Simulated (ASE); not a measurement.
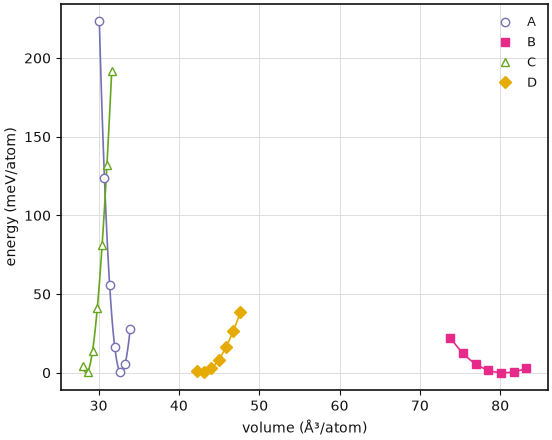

Plotted: energy against volume, with one curve for each element, for Ca, Dy, K and Lu (all in space group Im-3m (No. 229)). The labels are replaced by letters.

Calculation (ASE ASE 3.29.0): interatomic potential or force field; energies at scaled volumes of the given cell, shape and fractions fixed unless a setting frees them, counted from the fit's minimum, third-order Birch-Murnaghan fit.

| setting | value |
| --- | --- |
| method | Morse |
| potentials | Morse |

Question: Which letter stands for which compound?

Answer: A: Dy; B: K; C: Lu; D: Ca.

Note: pair parameters drawn not fitted.

Cost: 4 timed runs behind this needed 0.69 to 0.92 s of wall time each, on one thread of Arm Neoverse V1 or Arm Neoverse V2. The hosts were shared, so the times are rough.
